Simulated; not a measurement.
Consider Tl.

Input file:

```
crystal:
  lattice:
    - [3.3854495917, 0.0, 0.0]
    - [-1.6927247959, 2.9318853497, 0.0]
    - [0.0, 0.0, 5.4122132507]
  atoms:
    - { symbol: Tl, position: [0.6666666667, 0.3333333333, 0.75], spin: 0.05 }
    - { symbol: Tl, position: [0.3333333333, 0.6666666667, 0.25], spin: 0.16 }
hamiltonian:
  xc: { exchange: b88, correlation: pbe }
  pseudopotentials: { kind: paw }
magnetization:
  spin_polarized: true
kpoints:
  mp_grid: { grid: [9, 9, 5] }
scf:
  occupations: { method: cold, width: 0.15 }
output:
  forces: true
  stress: true
  eigenvalues: true
  write_density: true
  write_potential: true
  elf: true
  volumetric_format: npy
```

Launched as:

```sh
dft run input.yaml --threads 1 --pin off --max-ram 2560MiB --backend cpu --events-out ev --progress --plain --runs-dir out
```

Below, planes, directions and counts refer to the conventional cell (a = 3.39 Å, b = 3.39 Å, c = 5.41 Å, α = 90.00°, β = 90.00°, γ = 120.00°).

Space group P6₃/mmc; computed pressure about 6 GPa in this cell; the program warned that a starting moment wasn't kept; spin-polarised, but the moments vanished.

Method: Kohn-Sham DFT of a periodic cell, BPBE, built-in PAW.

Question: What will maps of the valence pseudo-density and electron localisation function show?

Answer: Tl–Tl (3.39 Å): ρ at the midpoint is about 0.13 e/Å³; the ELF is about 0.15 at the midpoint: no shared electron pair shows on this line.

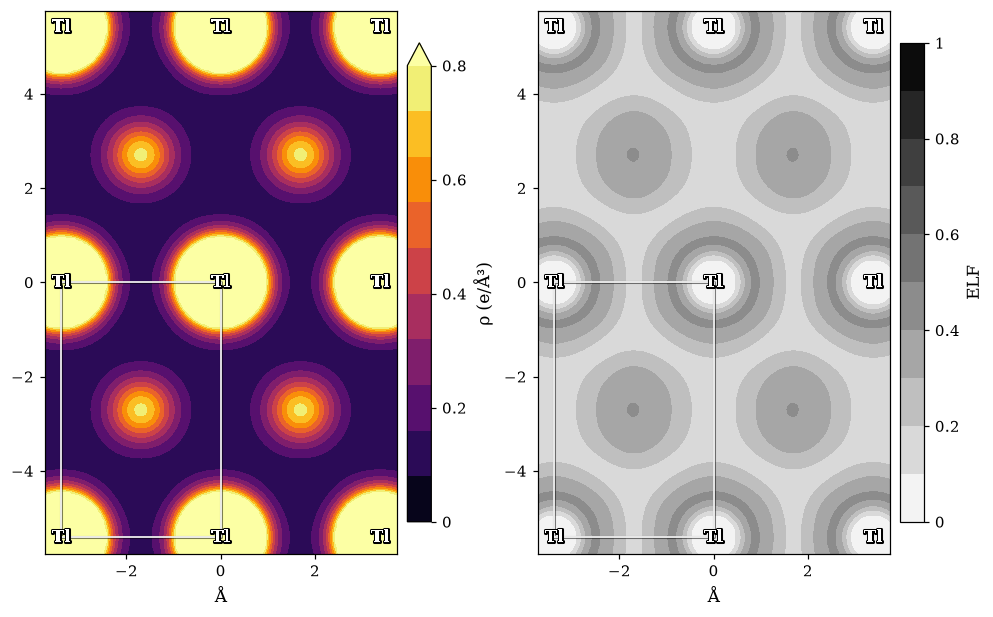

Computed valence pseudo-density and electron localisation function on the (010) plane of the conventional cell, in this order. 

Core electrons are frozen (PAW), and the valence fields are smoothed inside the atomic spheres.

The BPBE single point behind this (2 atoms in its input) took 8.6 s (wall time) on one thread of AMD EPYC 7B13 (Zen 3), with a peak memory of 0.44 GiB. The host was shared with other jobs. The program was a development build.
